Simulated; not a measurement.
# ZrO2 (Fm-3m): reference runs

Aim: a first look at ZrO2 with PBEsol, on the cell as given and on a disturbed one.

Program: an electronic-structure code. These are calculated values, not measurements. Logs are shortened: lines on timing, memory, paths and dates and some standing lists are left out, and cuts for length are marked.

### Step 1. The structure

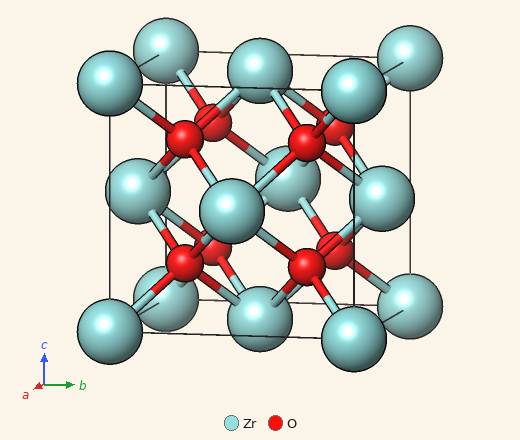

The structure, seen slightly off an axis (zirconium light teal, oxygen red).

Measurements of this composition are mostly on another form, of space group No. 14.

### Step 2. Single point, PBEsol

Contents of input.yaml:

```yaml
crystal:
  lattice:
    - [0.0, 2.5450727058, 2.5450727058]
    - [2.5450727058, 0.0, 2.5450727058]
    - [2.5450727058, 2.5450727058, 0.0]
  atoms:
    - { symbol: Zr, position: [0.0, 0.0, 0.0] }
    - { symbol: O, position: [0.75, 0.75, 0.75] }
    - { symbol: O, position: [0.25, 0.25, 0.25] }
hamiltonian:
  xc: pbesol
  pseudopotentials: { kind: paw }
kpoints:
  mp_grid: { grid: [9, 9, 9] }
scf:
  occupations: { method: fermi_dirac, width: 0.05 }
output:
  forces: true
  stress: true
  eigenvalues: true
  write_density: true
  write_potential: true
  elf: true
  volumetric_format: npy
```

Potentials or basis: built-in PAW.

On the command line:

```
dft run input.yaml --threads 2 --pin off --max-ram 5632MiB --backend cpu --events-out ev --progress --plain --runs-dir out
```

The log of the run:

```text
Warning: RAYON_NUM_THREADS=2 ignored (pool sized by the plan → 2); use --threads N
Engine: dft, aarch64-unknown-linux-gnu
Pseudopotentials: kind: paw
Pseudopotential: Zr, paw, valence charge 12, recommended cutoff 420 eV (normal), Zr.paw
Pseudopotential: O, paw, valence charge 6, recommended cutoff 420 eV (normal), O.paw
Functional definition: PBEsol
  exchange = pbesol_x
  correlation = pbesol_c
Crystal: 3 atoms, lattice volume = 32.971 Å³
Basis set: ecut = 420 eV, 645 PW (Γ), exchange–correlation on 50×50×50 points (8 copies of the dense FFT grid, shifted against one another)
Bands: 16, of which v1, the nominal top of the filled ones, is band 12 counted from 1 (11 counted from 0)
Symmetry: 48 space group operations
Space group: Fm-3m (ITA 225), of the structure as read, at distance tolerance 3.2e-5 Å
k-points: 35 of 729
Non-local potential: Zr, projectors of the file, l = 0: 3, l = 1: 2, l = 2: 2, l = 3: 2
Non-local potential: O, projectors of the file, l = 0: 2, l = 1: 2, l = 2: 1
PAW form: soft (Blöchl's): semilocal exchange-correlation on the pseudo side does not see the compensation charge
PAW frozen core: Zr, regenerated for the run's functional, and the local potential with it (the file was generated under x = pbe(κ = 0.804, μ = 0.2195149727645171), c = pbe(β = 0.06672455060314922))
PAW frozen core: O, regenerated for the run's functional, and the local potential with it (the file was generated under x = pbe(κ = 0.804, μ = 0.2195149727645171), c = pbe(β = 0.06672455060314922))
PAW one-centre angular grid: Zr, 590 points (default); XC on 64 Gauss nodes
PAW one-centre angular grid: O, 110 points (default); XC on 64 Gauss nodes
Initial density: superposition of atomic densities (neutral atoms: chi_scale 0, normalization atom), corrected by the library's trained network
Initial wavefunctions: pseudopotential atomic-orbital guess
Functional: x = pbesol(κ = 0.804, μ = 0.12345679012345678), c = pbesol(β = 0.046)
SCF iter   1: F=—  HF=-5255.640519 eV  |F-HF|=—  |Δ(HF+E_count)|=         —  Δρ=1.65e-2  dr2=7.23e-2  ethr=1.77e-3  ⟨swp⟩=5.6  Hψ=2610  notcnv=0
preconditioner: auto → none  [insulator: Δε(μ)=3.137 eV  Ē_g=17.114 eV  σ=0.050 eV  W_gap=1.00  n_scr=14 (ndim 8)  ℏωp=30.3 eV  f_vac=0.022  D(μ)=0.00/eV (n_scr^D=0)  ε∞_Penn≈4.1]
SCF iter   2: F=—  HF=-5255.632166 eV  |F-HF|=—  |Δ(HF+E_count)|=   8.35e-3  Δρ=1.15e-2  dr2=3.80e-2  ethr=3.01e-4  ⟨swp⟩=2.0  Hψ=1241  notcnv=0
SCF iter   3: F=—  HF=-5255.622323 eV  |F-HF|=—  |Δ(HF+E_count)|=   9.84e-3  Δρ=1.38e-3  dr2=4.25e-4  ethr=1.58e-4  ⟨swp⟩=2.0  Hψ=913  notcnv=0
SCF iter   4: F=—  HF=-5255.622265 eV  |F-HF|=—  |Δ(HF+E_count)|=   5.75e-5  Δρ=3.69e-4  dr2=1.55e-5  ethr=1.77e-6  ⟨swp⟩=2.0  Hψ=940  notcnv=0
SCF iter   5: F=—  HF=-5255.622308 eV  |F-HF|=—  |Δ(HF+E_count)|=   4.21e-5  Δρ=4.51e-5  dr2=6.51e-7  ethr=6.46e-8  ⟨swp⟩=2.7  Hψ=968  notcnv=0
SCF iter   6: F=-5255.622307 eV  HF=-5255.622307 eV  |F-HF|=2.80e-9  |Δ(HF+E_count)|=   1.29e-7  Δρ=5.25e-6  dr2=3.73e-9  ethr=4.17e-10  ⟨swp⟩=9.1  Hψ=4029  notcnv=0
SCF 1 converged in 6 iterations: F = -5255.622307 eV  dr2 = 3.73e-9
SCF converged after 6 iterations
Free energy (F): -5255.622307 eV
Harris-Foulkes:  -5255.622307 eV  (|F-HF|=2.80e-9)
Internal energy: -5255.622307 eV  (E = F + TS)
E sigma→0 (E₀):  -5255.622307 eV
Fermi energy:    13.672618 eV
--- Per-component energies (eV) ---
  E_band       = -63.452890
  E_kinetic    = 685.770304
  E_local      = -1138.207986  (includes V_loc(G=0)·N_el)
  E_nonlocal   = 173.378822
  E_hartree    = 373.563876
  E_xc         = -308.582513
  E_vxc        = -380.526260  (∫ρ·V_xc dr)
  E_paw        = -3203.339800  (= ΣΔE_a)
  E_vpaw       = -151.000351  (= ΣTr[D̂ρ^β])
  E_aug_tail   = 0.005006  (compensation charges beyond the density's cutoff)
  E_ewald      = -1838.446312
  E_core_change = 0.236296  (= ΣΔE_core)
  E_smearing   = -0.000000  (= −TS)
  E_closure    = -0.000000  (closes the sum)
  Σ components = -5255.622307   (vs F -5255.622307, Δ=0.00e0)
--- Forces (eV/Å), atoms counted from 1 ---
  atom   1  Zr    -0.00000000     0.00000000     0.00000000
  atom   2  O      0.00000000    -0.00000000    -0.00000000
  atom   3  O      0.00000000     0.00000000    -0.00000000
  max |Σ_I F_I| component: 4.92e-18 eV/Å
--- Stress (GPa, compression-positive) ---
       -3.799571       0.000000      -0.000000
       -0.000000      -3.799571      -0.000000
       -0.000000       0.000000      -3.799571
  P = ⅓ Tr σ = -3.7996 GPa (-37.996 kbar)
--- Band table (eV; the first three rows and the last of 35) ---
  k-point 0: bands = ["-35.9368", "-13.7942", "-13.7942", "-13.7942", "-6.1293", "-3.5145", "6.7299", "6.7299", "6.7299", "11.4713", "11.4713", "11.4713", "15.3009", "15.3009", "18.3820", "21.4070"]
  k-point 1: bands = ["-35.9312", "-13.8862", "-13.8027", "-13.8027", "-5.9513", "-3.6439", "6.8508", "6.8508", "7.0688", "11.1669", "11.2383", "11.2383", "15.5422", "15.5422", "18.7845", "20.9547"]
  k-point 2: bands = ["-35.9170", "-14.1054", "-13.8242", "-13.8242", "-5.5362", "-3.9062", "7.1613", "7.1613", "7.9081", "10.5186", "10.7902", "10.7902", "15.9467", "15.9467", "18.9060", "20.8244"]
  k-point 34: bands = ["-35.8739", "-14.3254", "-14.2135", "-13.9670", "-4.3995", "-4.3056", "7.0831", "7.5064", "9.3305", "9.7498", "10.7325", "11.6620", "16.3178", "16.5288", "18.2779", "18.4759"]
```

Wall time 0.8 s (2 threads of Arm Neoverse V2, shared host); peak memory 0.3 GiB.

What came out:

* Free energy: -5255.6223 eV
* Pressure: -3.8 GPa
* Band gap on the k mesh: 3.34 eV, indirect (least direct gap 3.83 eV)

Levels at points of the mesh, in eV from the valence-band top:
```
           k point  band 8  band 9  band 10  band 11  band 12  band 13  band 14  band 15  band 16
(0.00, 0.00, 0.00)   -5.23   -5.23    -0.49    -0.49    -0.49     3.34     3.34     6.42     9.44
```

The maps below are laid out on the conventional cell.

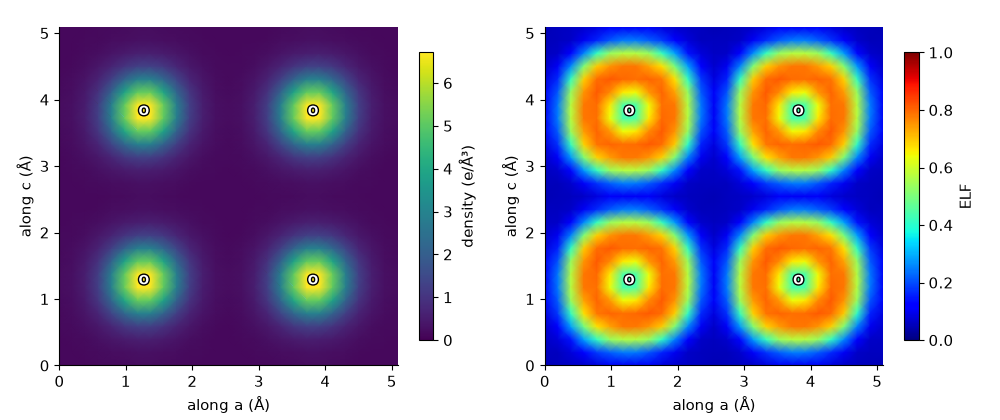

Density (left) and ELF (right) in the ac plane at y = 0.250 (fractional), which holds O. Only atoms in the plane are labelled. Both are smooth PAW fields of the valence electrons: close to the nuclei they are not physical.

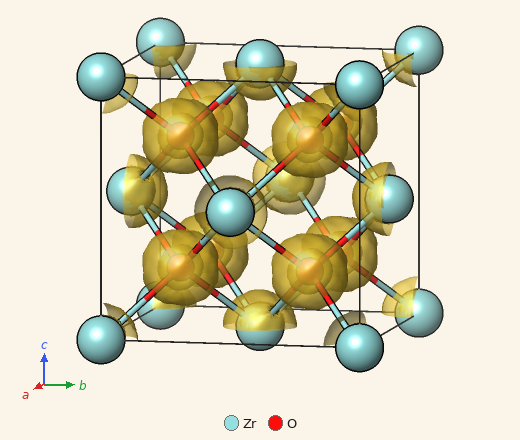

Surface of ELF = 0.76, just under the lower of the main maxima, in one cell; it is cut at the cell's faces.

ELF peaks at 0.82 in the shell around O, 0.6 Å from O.

Caveat: odd divisions of the mesh miss points on the zone boundary, where band edges often lie, so the gap on the mesh can be too wide; the pressure holds a Pulay correction of +0.7 GPa for the finite cutoff; the PAW data sets come from PBE, with cores solved anew for the run's functional, which leaves a small shift of forces and pressure.

### Step 3. Single point, PBEsol (atoms moved at random, drawn with an rms of 0.05 Å)

Contents of input.yaml:

```yaml
crystal:
  lattice:
    - [0.0, 2.5450727058, 2.5450727058]
    - [2.5450727058, 0.0, 2.5450727058]
    - [2.5450727058, 2.5450727058, 0.0]
  atoms:
    - { symbol: Zr, position: [-0.011851, -0.003907, 0.01853] }
    - { symbol: O, position: [0.755617, 0.755326, 0.734164] }
    - { symbol: O, position: [0.254322, 0.260901, 0.233401] }
hamiltonian:
  xc: pbesol
  pseudopotentials: { kind: paw }
kpoints:
  mp_grid: { grid: [9, 9, 9] }
scf:
  occupations: { method: fermi_dirac, width: 0.05 }
output:
  forces: true
  stress: true
  eigenvalues: true
```

Potentials or basis: built-in PAW.

On the command line:

```
dft run input.yaml --threads 2 --pin off --max-ram 5632MiB --backend cpu --events-out ev --progress --plain --runs-dir out
```

The log of the run:

```text
Warning: RAYON_NUM_THREADS=2 ignored (pool sized by the plan → 2); use --threads N
[... 7 set-up lines as earlier in the session ...]
Crystal: 3 atoms, lattice volume = 32.971 Å³
Basis set: ecut = 420 eV, 645 PW (Γ), exchange–correlation on 50×50×50 points (8 copies of the dense FFT grid, shifted against one another)
Bands: 16, of which v1, the nominal top of the filled ones, is band 12 counted from 1 (11 counted from 0)
Symmetry: 1 space group operations
Space group: P1 (ITA 1), of the structure as read, at distance tolerance 3.2e-5 Å
k-points: 365 of 729 (time reversal used)
[... 10 set-up lines as earlier in the session ...]
SCF iter   1: F=—  HF=-5255.613645 eV  |F-HF|=—  |Δ(HF+E_count)|=         —  Δρ=1.67e-2  dr2=7.43e-2  ethr=1.77e-3  ⟨swp⟩=5.7  Hψ=27358  notcnv=0
preconditioner: auto → none  [insulator: Δε(μ)=3.212 eV  Ē_g=17.134 eV  σ=0.050 eV  W_gap=1.00  n_scr=14 (ndim 8)  ℏωp=30.3 eV  f_vac=0.022  D(μ)=0.00/eV (n_scr^D=0)  ε∞_Penn≈4.1]
SCF iter   2: F=—  HF=-5255.605369 eV  |F-HF|=—  |Δ(HF+E_count)|=   8.28e-3  Δρ=1.17e-2  dr2=3.96e-2  ethr=3.10e-4  ⟨swp⟩=2.0  Hψ=12980  notcnv=0
SCF iter   3: F=—  HF=-5255.595126 eV  |F-HF|=—  |Δ(HF+E_count)|=   1.02e-2  Δρ=1.42e-3  dr2=4.11e-4  ethr=1.65e-4  ⟨swp⟩=2.0  Hψ=9553  notcnv=0
SCF iter   4: F=—  HF=-5255.595084 eV  |F-HF|=—  |Δ(HF+E_count)|=   4.13e-5  Δρ=3.77e-4  dr2=1.52e-5  ethr=1.71e-6  ⟨swp⟩=2.1  Hψ=9819  notcnv=0
SCF iter   5: F=—  HF=-5255.595125 eV  |F-HF|=—  |Δ(HF+E_count)|=   4.09e-5  Δρ=7.36e-5  dr2=1.67e-6  ethr=6.34e-8  ⟨swp⟩=2.2  Hψ=8748  notcnv=0
SCF iter   6: F=—  HF=-5255.595125 eV  |F-HF|=—  |Δ(HF+E_count)|=   1.99e-7  Δρ=4.88e-5  dr2=7.08e-7  ethr=6.95e-9  ⟨swp⟩=2.0  Hψ=8518  notcnv=0
SCF iter   7: F=-5255.595125 eV  HF=-5255.595125 eV  |F-HF|=1.20e-9  |Δ(HF+E_count)|=   1.41e-7  Δρ=8.57e-6  dr2=1.28e-8  ethr=4.17e-10  ⟨swp⟩=3.1  Hψ=22942  notcnv=0
SCF 1 converged in 7 iterations: F = -5255.595125 eV  dr2 = 1.28e-8
SCF converged after 7 iterations
Free energy (F): -5255.595125 eV
Harris-Foulkes:  -5255.595125 eV  (|F-HF|=1.20e-9)
Internal energy: -5255.595125 eV  (E = F + TS)
E sigma→0 (E₀):  -5255.595125 eV
Fermi energy:    13.735129 eV
--- Per-component energies (eV) ---
  E_band       = -63.548362
  E_kinetic    = 686.143824
  E_local      = -1141.311022  (includes V_loc(G=0)·N_el)
  E_nonlocal   = 173.469176
  E_hartree    = 374.915411
  E_xc         = -308.650437
  E_vxc        = -380.615794  (∫ρ·V_xc dr)
  E_paw        = -3203.400232  (= ΣΔE_a)
  E_vpaw       = -151.070142  (= ΣTr[D̂ρ^β])
  E_aug_tail   = 0.005001  (compensation charges beyond the density's cutoff)
  E_ewald      = -1837.003143
  E_core_change = 0.236296  (= ΣΔE_core)
  E_smearing   = -0.000000  (= −TS)
  E_closure    = 0.000000  (closes the sum)
  Σ components = -5255.595125   (vs F -5255.595125, Δ=0.00e0)
--- Forces (eV/Å), atoms counted from 1 ---
  atom   1  Zr    -0.27636785    -0.23829077     0.37733474
  atom   2  O      0.31587696     0.15645145    -0.14467168
  atom   3  O     -0.03949680     0.08184884    -0.23267619
  max |Σ_I F_I| component: 1.31e-5 eV/Å
--- Stress (GPa, compression-positive) ---
       -2.623478       0.074054      -0.477114
        0.074054      -2.623636      -0.888156
       -0.477114      -0.888156      -2.655440
  P = ⅓ Tr σ = -2.6342 GPa (-26.342 kbar)
--- Band table (eV; the first three rows and the last of 365) ---
  k-point 0: bands = ["-35.9112", "-13.7939", "-13.7749", "-13.7716", "-6.1265", "-3.5612", "6.7108", "6.7433", "6.7807", "11.3458", "11.3931", "11.4516", "15.3972", "15.4610", "18.3499", "21.3412"]
  k-point 1: bands = ["-35.9056", "-13.8867", "-13.7835", "-13.7802", "-5.9487", "-3.6848", "6.8338", "6.8568", "7.1163", "11.1142", "11.1596", "11.1812", "15.6221", "15.6788", "18.7486", "20.9181"]
  k-point 2: bands = ["-35.8913", "-14.1080", "-13.8051", "-13.8018", "-5.5374", "-3.9310", "7.1471", "7.1563", "7.9401", "10.4926", "10.7293", "10.7481", "15.9968", "16.0439", "18.8415", "20.7840"]
  k-point 364: bands = ["-35.8606", "-14.4528", "-13.9211", "-13.8659", "-5.0269", "-3.9567", "7.5320", "7.8993", "9.0163", "9.8205", "10.1520", "10.7138", "15.8549", "16.3089", "18.0703", "19.9960"]
```

It took 7.6 s on 2 threads of Arm Neoverse V2, shared host; peak memory 0.48 GiB.

Results:

- Free energy: -5255.5951 eV
- Pressure: -2.6 GPa
- Largest force: 0.525 eV/Å
- Band gap on the k mesh: 3.41 eV, indirect (least direct gap 3.84 eV)

Forces in eV/Å, atoms in the order of the input:
```
Zr  -0.276 -0.238  0.377
O    0.316  0.156 -0.145
O   -0.039  0.082 -0.233
```

Levels at points of the mesh, in eV from the valence-band top:
```csv
k point,band 9,band 10,band 11,band 12,band 13,band 14,band 15,band 16
"(0.00, 0.00, 0.00)",-5.20,-0.64,-0.59,-0.53,3.41,3.48,6.37,9.36
```

Caveat: odd divisions of the mesh miss points on the zone boundary, where band edges often lie, so the gap on the mesh can be too wide; the pressure holds a Pulay correction of +0.8 GPa for the finite cutoff; the PAW data sets come from PBE, with cores solved anew for the run's functional, which leaves a small shift of forces and pressure.
